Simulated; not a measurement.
A series of calculations on Ta2C

## 1. Relaxation

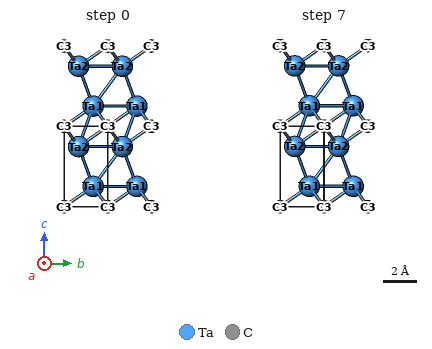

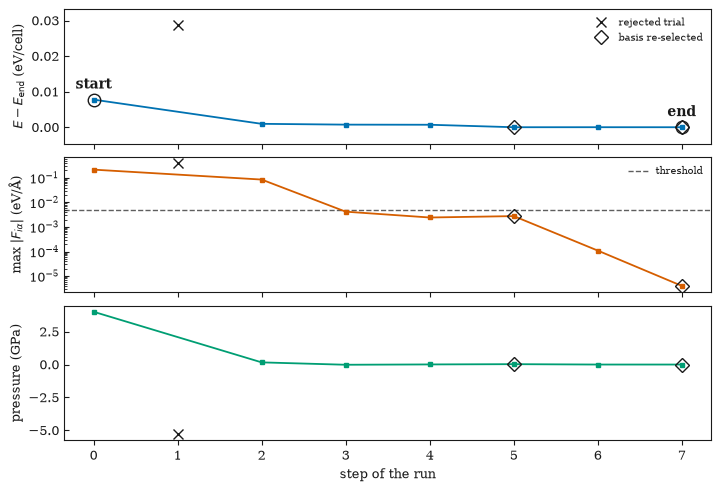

First and last geometry of a relaxation of a crystal of Ta2C (set up in P-3m1), with the history of the run. A ball-and-stick model of the cell of the calculation, repeated 1 × 2 × 2 with one cell outlined, seen along the a axis.

The calculation used DFT PBE, scalar-relativistic, plane waves, PAW.

Input file:
```yaml
crystal:
  lattice:
    - [3.1059007354, 0.0, 0.0]
    - [-1.5529503677, 2.6897889385, 0.0]
    - [0.0, 0.0, 4.9464]
  atoms:
    - { symbol: Ta, position: [0.3333333333, 0.6666666667, 0.25201] }
    - { symbol: Ta, position: [0.6666666667, 0.3333333333, 0.74799] }
    - { symbol: C, position: [0.0, 0.0, 0.0] }
basis:
  ecutwfc: 420
kpoints:
  mp_grid: { grid: [18, 18, 8] }
hamiltonian:
  xc: pbe
scf:
  occupations: { method: gaussian, width: 0.1 }
output:
  forces: true
  stress: true
  eigenvalues: true
relax:
  adjacent_minimum: "off"
  f_tol: 0.005
  max_steps: 80
  cell: { stress_tol: 0.05 }
```

Launched with:
```bash
dft run input.yaml --threads 1 --pin off --max-ram 2560MiB --backend cpu --events-out ev --progress --plain --runs-dir out
```

Q: What do the curves and the structures tell?

A: It converged. No atom moves by more than 0.005 Å relative to the cell. Cell: a = b 3.106 → 3.122 Å (+0.5 %), c 4.946 → 4.961 Å (+0.3 %). Volume +1.4 %. Among the contacts that change: Ta1–Ta2 3.071 → 3.088 Å, Ta1–Ta1 3.106 → 3.122 Å, Ta1–C3 2.184 → 2.196 Å, Ta1–Ta2 (another image) 3.039 → 3.045 Å. The space group stays P-3m1 (No. 164). After 4 accepted moves (7 points after the start) the energy has fallen by 7.8 meV per cell of the calculation. Largest force component: 0.21 eV/Å at the start, under 0.0001 eV/Å at the end. Pressure: 4.01 GPa at the start and 0.00 GPa at the end. The line search rejected the trial step at point 1 of the run, counted from 0. At 2 points the geometry stayed and the basis and grid were re-selected for the new cell (energy shift of 0.7 meV per cell of the calculation at most each time).

## 2. Relaxation

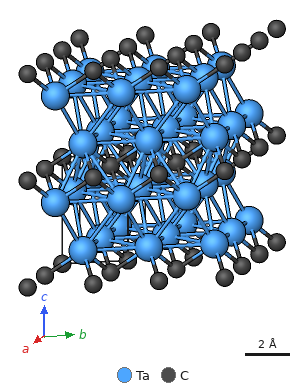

Solid Ta₂C (built on the database_164 type) (coarse preliminary run), before the relaxation. A ball-and-stick model of the cell of the calculation, repeated 3 × 3 × 2 with one cell outlined, seen slightly off an axis.

Case: structure reported for this formula (P-3m1, No. 164).

These are results of DFT PBE, scalar-relativistic, plane waves, PAW, not measurements.

Input
```yaml
crystal:
  lattice:
    - [3.1059007354, 0.0, 0.0]
    - [-1.5529503677, 2.6897889385, 0.0]
    - [0.0, 0.0, 4.9464]
  atoms:
    - { symbol: Ta, position: [0.3333333333, 0.6666666667, 0.25201] }
    - { symbol: Ta, position: [0.6666666667, 0.3333333333, 0.74799] }
    - { symbol: C, position: [0.0, 0.0, 0.0] }
basis:
  ecutwfc: 420
kpoints:
  mp_grid: { grid: [6, 6, 4] }
hamiltonian:
  xc: pbe
scf:
  occupations: { method: gaussian, width: 0.1 }
  lower_state_search: "off"
output:
  forces: true
  stress: true
  eigenvalues: true
relax:
  adjacent_minimum: "off"
  f_tol: 0.04
  max_steps: 70
  cell: { stress_tol: 0.4 }
```

Run as
```bash
dft run input.yaml --threads 1 --pin off --max-ram 2560MiB --backend cpu --events-out ev --progress --plain --runs-dir out
```

Where does the relaxation end?

Over 3 accepted moves (4 points after the start) the energy falls by 3.5 meV per atom. The largest force component goes from 0.45 to 0.0022 eV/Å. The pressure goes from 3.86 to 0.10 GPa. The SCF was repeated once at an unchanged geometry on a basis and grid sized afresh for the cell, which shifted the energy by 0.2 meV per atom at most. The largest moves relative to the cell, 0.011 Å, are those of Ta1 and Ta2. Ta2 goes along −c. C stays in place. The drawn cell changes as follows: a = b 3.106 → 3.119 Å (+0.4 %), c 4.946 → 4.958 Å (+0.2 %); the volume changes by +1.1 %. Among the contacts that change: Ta1–Ta2 3.071 → 3.098 Å, Ta1–C3 2.184 → 2.198 Å, Ta1–Ta1 3.106 → 3.119 Å, Ta1–Ta2 (another image) 3.039 → 3.030 Å. The space group stays P-3m1 (No. 164).

History of the run:

```json
{"step": "0", "E − E(0), meV/atom": "0.00", "largest force component, eV/Å": "0.4523", "pressure, GPa": "3.86", "volume, Å³/atom": "13.774", "note": ""}
{"step": "1", "E − E(0), meV/atom": "-0.46", "largest force component, eV/Å": "0.4668", "pressure, GPa": "-0.62", "volume, Å³/atom": "13.922", "note": ""}
{"step": "2", "E − E(0), meV/atom": "-3.06", "largest force component, eV/Å": "0.0088", "pressure, GPa": "-0.88", "volume, Å³/atom": "13.975", "note": ""}
{"step": "3", "E − E(0), meV/atom": "-3.31", "largest force component, eV/Å": "0.0018", "pressure, GPa": "0.08", "volume, Å³/atom": "13.923", "note": ""}
{"step": "4", "E − E(0), meV/atom": "-3.50", "largest force component, eV/Å": "0.0022", "pressure, GPa": "0.10", "volume, Å³/atom": "13.923", "note": "same geometry, new basis"}
```

## 3. A change

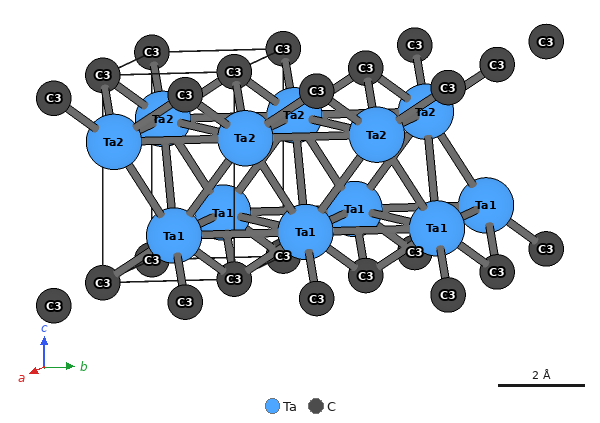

This is a crystal of Ta₂C (set up in P-3m1). The picture is a ball-and-stick view of the cell of the calculation, repeated 2 × 3 × 1 with one cell outlined, seen slightly off an axis.

Method: DFT PBE, scalar-relativistic, plane waves, PAW. Settings: plane-wave cutoff 420 eV; k-point mesh 18 × 18 × 8; occupations gaussian; smearing width 0.1 eV; no spin polarisation.

Now this is done to it. The volume is changed by −6.0 %. The cell's shape and the atoms are relaxed at that volume.

**What does the calculation give for the changed structure?**

It costs 44.8 meV per atom. Pressure: 0.0 GPa before, 18.1 GPa after. The volume changes by −6.0 %, with a = b 3.122 → 3.057 Å (−2.1 %), c 4.961 → 4.864 Å (−2.0 %). The largest moves relative to the cell, 0.016 Å, are those of Ta1 and Ta2. Ta1 goes along +c. C stays in place. Some distances before and after: Ta–Ta 3.045 → 2.958 Å, Ta–Ta 3.122 → 3.057 Å, Ta–Ta 3.088 → 3.052 Å, C–Ta 2.196 → 2.160 Å. The space group stays P-3m1 (No. 164).

Drawn alike, the variant:

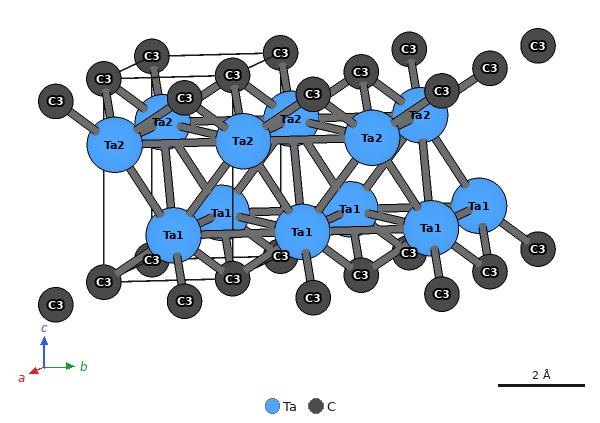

Wall time of the runs with 3 atoms in the input: PBE cell relaxation (2 runs), 7.2 to 67 s each; PBE fixed-volume relaxation, 72 s. They ran on one thread of Arm Neoverse V1 or Intel Xeon Platinum 8488C (Sapphire Rapids). Each time covers all that its run computed. The hosts were shared with other jobs. The program was a development build.
